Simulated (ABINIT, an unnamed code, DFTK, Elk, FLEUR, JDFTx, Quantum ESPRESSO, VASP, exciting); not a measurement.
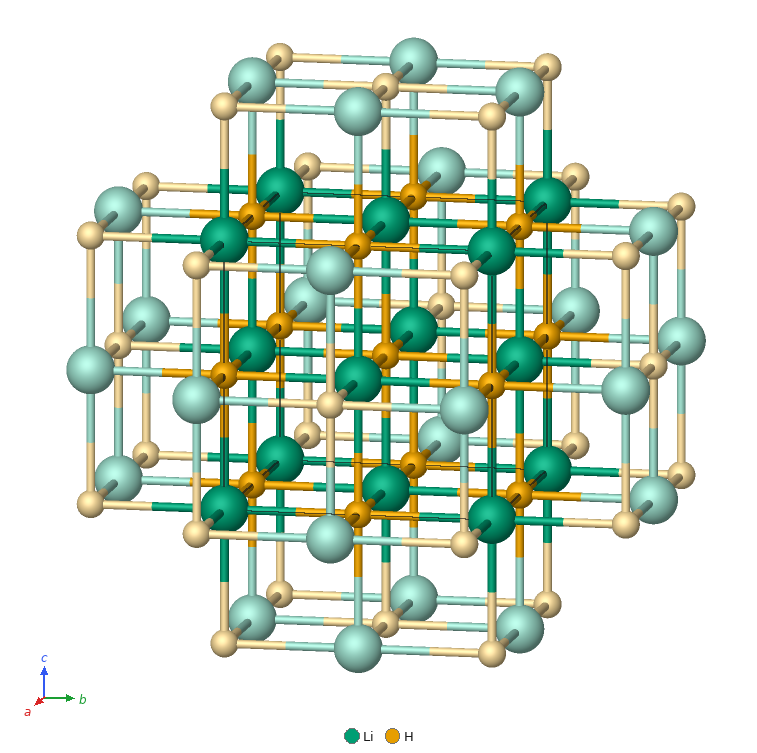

LiH, rock salt (NaCl type), space group Fm-3m (No. 225), a = 4.074 Å, b = 4.074 Å, c = 4.074 Å, α = 90.00°, β = 90.00°, γ = 90.00°. Structure drawing (ball-and-stick), viewed slightly off an axis. Thin lines show the conventional unit cell, with boundary atoms drawn in all their periodic places. Outside the box, the atoms bonded to those within are drawn, in fainter colours. The cell is a structure as deposited in the Crystallography Open Database.

One fixed geometry in nine programs or potential sets. Alike in all runs: functional PBE; k mesh 11 × 11 × 11 on the run's cell of 2 atoms; occupations fermi-dirac, width 0.05 eV; no spin polarisation; no spin-orbit coupling. A dash marks a pressure that wasn't computed or isn't reliable.

```tsv
program	gap (eV)	pressure (GPa)
FLEUR (all-electron)	3.20	-
Quantum ESPRESSO (SSSP 1.3 efficiency)	3.20	-1.7
Elk (all-electron)	3.20	-
JDFTx (PseudoDojo 0.5 standard)	3.21	-1.7
ABINIT (JTH PAW PBE v2.0)	3.19	-1.6
DFTK (PseudoDojo 0.4.1 standard)	?	?
exciting (all-electron)	3.21	-
unnamed-code LAPW (all-electron)	3.20	-1.7
VASP (PBE potentials, release 64 Li_sv, H)	3.20	-
```

> What does DFTK (PseudoDojo 0.4.1 standard) give?

A gap of 3.21 eV and a pressure of -1.7 GPa. The other rows span 3.19 to 3.21 eV and -1.7 to -1.6 GPa.

> Is this cell larger or smaller than the equilibrium cell of this functional?

Larger: all pressures given are negative (-1.7 to -1.6 GPa), so its volume would shrink, by the pressure over the bulk modulus to first order.

Gaps are the least found on the k-mesh, which misses some points of high symmetry; where the band edges lie there, the true gap is smaller, at times by an eV. Plane-wave pressures hold the error of each finite cutoff.

Notes on single rows: VASP (PBE potentials, release 64 Li_sv, H): the cutoff is under 1.25 times the usual one of these potentials, so pressure, stress and relaxed cells hold a basis-set (Pulay) error.

Caveat: semilocal functionals give gaps below the measured ones.

Cost of the runs:

- FLEUR: started by `inpgen -f crystal.txt -profile fastHighL; fleur_MPI`.
- Elk: started by `OMP_NUM_THREADS=4 elk`.
- JDFTx: started by `jdftx -c 1 -i LiH.in -o LiH.out`.
- ABINIT: started by `abinit run.abi > log 2>&1`.
- DFTK: started by `julia --threads=1 run.jl`.
- exciting: started by `OMP_NUM_THREADS=1 exciting_smp`.
- unnamed code: 0.72 s of wall time on 1 thread of an AMD EPYC 9R45 (Zen 5), started by `dft run input.yaml --threads 1 --pin off --max-ram 3072MiB --backend cpu --events-out ev --progress --plain --runs-dir out`.
- VASP: started by `mpirun -np 1 vasp_std > vasp.out`.

Each time is that of a single run on a shared host, so it is rough. A run may also have computed things that aren't shown. The unnamed code was a development build. The version of Quantum ESPRESSO was 7.5.
